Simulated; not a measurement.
ScCu: band-structure calculation

- system: ScCu (2 atoms in the cell)
- method: DFT, PBEsol, PAW with the program's default frozen-core files, scalar-relativistic, no spin polarisation

The structure derives from an entry of the Crystallography Open Database. It belongs to a series of runs on one base structure; here: volume scaled by 1, PAW files. Figures and captions count atoms from 1; the log counts them from 0 in places.

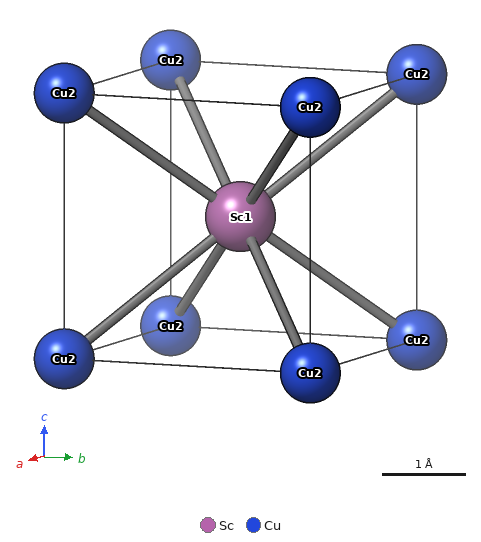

Fig. 1: The structure as given in the input (ball-and-stick view of the cell of the calculation, seen slightly off an axis; atoms are numbered from 1 in the order of the input). Near neighbours in the crystal (not all of them lie inside the picture): Sc has 8 Cu at 2.82 Å; Cu has 8 Sc at 2.82 Å.

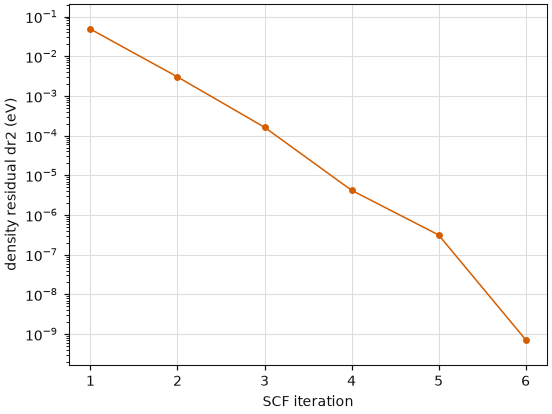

Fig. 2: Convergence of the self-consistent field: density residual dr2 against the SCF iteration. The residual falls at every step.

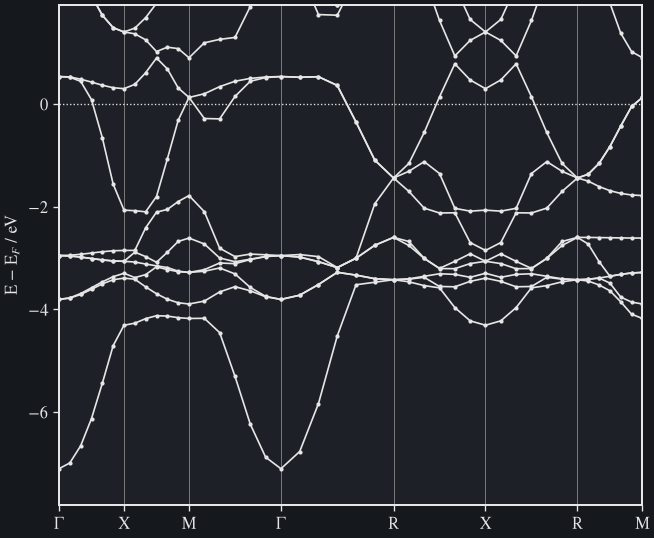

Fig. 3: Band structure along Γ–X–M–Γ–R–X–R–M, with energies from the Fermi level. Bands cross the Fermi level: a metal at this level of theory.

The input and output of the run follow.

## Input
```yaml
crystal:
  lattice:
    - [3.256, 0.0, 0.0]
    - [0.0, 3.256, 0.0]
    - [0.0, 0.0, 3.256]
  atoms:
    - { symbol: Sc, position: [0.5, 0.5, 0.5] }
    - { symbol: Cu, position: [0.0, 0.0, 0.0] }
kpoints:
  mp_grid: { grid: [11, 11, 11] }
  band_path:
    path:
      - [0.0, 0.0, 0.0]
      - [0.0, 0.5, 0.0]
      - [0.5, 0.5, 0.0]
      - [0.0, 0.0, 0.0]
      - [0.5, 0.5, 0.5]
      - [0.0, 0.5, 0.0]
      - [0.5, 0.5, 0.5]
      - [0.5, 0.5, 0.0]
    npoints: 6
scf:
  occupations: { method: fermi_dirac, width: 0.05 }
hamiltonian:
  xc: pbesol
  pseudopotentials: { kind: paw }
output:
  forces: true
  stress: true
  eigenvalues: true
  populations: true
```

Launch command:
```bash
dft run input.yaml --threads 1 --pin off --max-ram 2048MiB --backend cpu --events-out ev --progress --plain --runs-dir out
```

## Log
```
Engine: dft, aarch64-unknown-linux-gnu
Pseudopotentials: kind: paw
Pseudopotential: Sc, paw, valence charge 11, recommended cutoff 420 eV (normal), Sc.paw
Pseudopotential: Cu, paw, valence charge 19, recommended cutoff 420 eV (normal), Cu.paw
Functional definition: PBEsol
  exchange = pbesol_x
  correlation = pbesol_c
Crystal: 2 atoms, lattice volume = 34.519 Å³
Basis set: ecut = 420 eV, 691 PW (Γ), exchange–correlation on 48×48×48 points (8 copies of the dense FFT grid, shifted against one another)
Bands: 19, of which v1, the nominal top of the filled ones, is band 15 counted from 1 (14 counted from 0)
Symmetry: 48 space group operations
Space group: Pm-3m (ITA 221), of the structure as read, at distance tolerance 3.3e-5 Å
k-points: 56 of 1331
Non-local potential: Sc, projectors of the file, l = 0: 3, l = 1: 2, l = 2: 3, l = 3: 1
Non-local potential: Cu, projectors of the file, l = 0: 3, l = 1: 2, l = 2: 3, l = 3: 1
PAW form: soft (Blöchl's): semilocal exchange-correlation on the pseudo side does not see the compensation charge
PAW frozen core: Sc, regenerated for the run's functional, and the local potential with it (the file was generated under x = pbe(κ = 0.804, μ = 0.2195149727645171), c = pbe(β = 0.06672455060314922))
PAW frozen core: Cu, regenerated for the run's functional, and the local potential with it (the file was generated under x = pbe(κ = 0.804, μ = 0.2195149727645171), c = pbe(β = 0.06672455060314922))
PAW one-centre angular grid: Sc, 590 points (default); XC on 64 Gauss nodes
PAW one-centre angular grid: Cu, 590 points (default); XC on 64 Gauss nodes
Initial density: superposition of atomic densities (neutral atoms: chi_scale 0, normalization atom), corrected by the library's trained network
Initial wavefunctions: pseudopotential atomic-orbital guess
Functional: x = pbesol(κ = 0.804, μ = 0.12345679012345678), c = pbesol(β = 0.046)
SCF iter   1: F=—  HF=-8700.679640 eV  |F-HF|=—  |Δ(HF+E_count)|=         —  Δρ=1.52e-2  dr2=4.85e-2  ethr=1.77e-3  ⟨swp⟩=3.2  Hψ=4064  notcnv=0
preconditioner: auto → none  [metal: Δε(μ)=0.035 eV  Ē_g=12.313 eV  σ=0.050 eV  W_gap=0.17  n_scr=6 (ndim 8)  ℏωp=28.3 eV  f_vac=0.000  D(μ)=1.65/eV (n_scr^D=18)  sad-step TF]
SCF iter   2: F=—  HF=-8700.670420 eV  |F-HF|=—  |Δ(HF+E_count)|=   9.22e-3  Δρ=2.60e-3  dr2=3.03e-3  ethr=1.62e-4  ⟨swp⟩=2.0  Hψ=2061  notcnv=0
SCF iter   3: F=—  HF=-8700.669134 eV  |F-HF|=—  |Δ(HF+E_count)|=   1.29e-3  Δρ=6.80e-4  dr2=1.63e-4  ethr=1.01e-5  ⟨swp⟩=2.0  Hψ=1845  notcnv=0
SCF iter   4: F=—  HF=-8700.669040 eV  |F-HF|=—  |Δ(HF+E_count)|=   9.40e-5  Δρ=1.61e-4  dr2=4.21e-6  ethr=5.44e-7  ⟨swp⟩=2.1  Hψ=1607  notcnv=0
SCF iter   5: F=—  HF=-8700.669044 eV  |F-HF|=—  |Δ(HF+E_count)|=   4.40e-6  Δρ=4.25e-5  dr2=3.15e-7  ethr=1.40e-8  ⟨swp⟩=2.0  Hψ=1438  notcnv=0
SCF iter   6: F=-8700.669044 eV  HF=-8700.669044 eV  |F-HF|=5.33e-10  |Δ(HF+E_count)|=   1.02e-7  Δρ=2.52e-6  dr2=7.22e-10  ethr=3.33e-10  ⟨swp⟩=5.0  Hψ=4354  notcnv=0
SCF 1 converged in 6 iterations: F = -8700.669044 eV  dr2 = 7.22e-10
  greatest PAW one-centre occupation: 1.000 electrons in one spin orbital (limit 2), on the Cu atom at site 1 (counted from 0), in its partial waves of l = 0
NSCF: frozen V_eff on 43 k-points
SCF converged after 6 iterations
Free energy (F): -8700.669044 eV
Harris-Foulkes:  -8700.669044 eV  (|F-HF|=5.33e-10)
Internal energy: -8700.655062 eV  (E = F + TS)
E sigma→0 (E₀):  -8700.662053 eV
Entropy (-TS):   -0.013982 eV (-6.991 meV/atom)
Fermi energy:    12.487099 eV
--- Per-component energies (eV) ---
  E_band       = -581.364584
  E_kinetic    = 560.396187
  E_local      = -5629.015068  (includes V_loc(G=0)·N_el)
  E_nonlocal   = 470.093763
  E_hartree    = 2410.044335
  E_xc         = -192.643937
  E_vxc        = -244.292288  (∫ρ·V_xc dr)
  E_paw        = -2554.582674  (= ΣΔE_a)
  E_vpaw       = -558.635564  (= ΣTr[D̂ρ^β])
  E_aug_tail   = 0.000222  (compensation charges beyond the density's cutoff)
  E_ewald      = -3765.283118
  E_core_change = 0.335227  (= ΣΔE_core)
  E_smearing   = -0.013982  (= −TS)
  E_closure    = 0.000000  (closes the sum)
  Σ components = -8700.669044   (vs F -8700.669044, Δ=0.00e0)
--- Forces (eV/Å), atoms counted from 1 ---
  atom   1  Sc     0.00000000    -0.00000000     0.00000000
  atom   2  Cu    -0.00000000     0.00000000    -0.00000000
  max |Σ_I F_I| component: 6.34e-29 eV/Å
--- Stress (GPa, compression-positive) ---
       -3.926715       0.000000       0.000000
        0.000000      -3.926715       0.000000
       -0.000000       0.000000      -3.926715
  P = ⅓ Tr σ = -3.9267 GPa (-39.267 kbar)
--- Band table (eV; the first three rows and the last of 56) ---
  k-point 0: bands = ["-100.1692", "-57.6766", "-57.6766", "-57.6766", "-36.9886", "-15.5931", "-15.5931", "-15.5931", "5.3845", "8.6821", "8.6821", "9.5362", "9.5362", "9.5362", "13.0231", "13.0231", "15.6757", "15.6757", "15.6757"]
  k-point 1: bands = ["-100.1692", "-57.6768", "-57.6766", "-57.6766", "-36.9868", "-15.6123", "-15.5916", "-15.5916", "5.5192", "8.7121", "8.7187", "9.5269", "9.5269", "9.5440", "13.0072", "13.0140", "15.4498", "15.4498", "15.6685"]
  k-point 2: bands = ["-100.1692", "-57.6773", "-57.6766", "-57.6766", "-36.9821", "-15.6633", "-15.5874", "-15.5874", "5.9135", "8.7949", "8.8160", "9.5022", "9.5022", "9.5651", "12.8916", "12.9623", "14.9674", "14.9674", "15.6491"]
  k-point 55: bands = ["-100.1689", "-57.6786", "-57.6786", "-57.6786", "-36.9263", "-15.7641", "-15.7637", "-15.7637", "9.0480", "9.0719", "9.0719", "9.8356", "9.8356", "10.8834", "11.1608", "11.1608", "15.8283", "16.2058", "16.2058"]
--- Löwdin populations: 2 sites ---
  site symbol       q [e]
     0     Sc     10.9068
     1     Cu     18.7567
  spilling = 0.011217 (of n_electrons = 30.000000)
```

## File populations.tsv
```
# site	symbol	l	j	q
# orbitals = lowdin
# n_electrons = 30.000000
# spilling = 0.011217
0	Sc	0_3S	-	1.970704
0	Sc	0_4S	-	0.931059
0	Sc	1_3P	-	5.993268
0	Sc	2_3D	-	2.011816
1	Cu	0_3S	-	1.993273
1	Cu	0_4S	-	1.084194
1	Cu	1_3P	-	5.996828
1	Cu	2_3D	-	9.682358
```

## Summary

```tsv
quantity	value
outcome	converged
space group (tolerance 0.01 Å)	Pm-3m (221)
electrons treated	30
free energy	−8700.6690 eV
Fermi energy	12.487 eV
pressure	−3.93 GPa
electronic character	metal
largest force (length of the vector)	under 0.001 eV/Å
hardware	1 thread of Arm Neoverse V1, 112 GiB of memory available, shared host
wall time	3.6 s
peak memory	0.33 GiB
```
